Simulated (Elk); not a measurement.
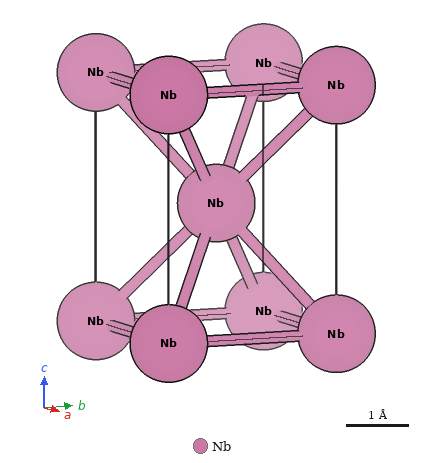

The structure above is drawn in ball-and-stick style and viewed slightly off an axis. Lines trace the edges of the conventional unit cell.

> What is the cell content?

2 (niobium), counting shared atoms by their share.

> State the lattice type.

Body-centred tetragonal.

> Determine the space group.

I4/mmm (No. 139), with Nb on 2a.

> Is the bonded network molecular, chain-like, layered or three-dimensional?

The bonds build a three-dimensional framework.

The initial geometry was a structure as deposited in the Crystallography Open Database. The cell was then strained or its atoms displaced on purpose. It went into a calculation with Elk.

Timing: the Elk run behind this took 31 s (wall time) on one thread of Arm Neoverse N1. The command was `OMP_NUM_THREADS=1 elk`. The host was shared with other jobs, which can slow a run.
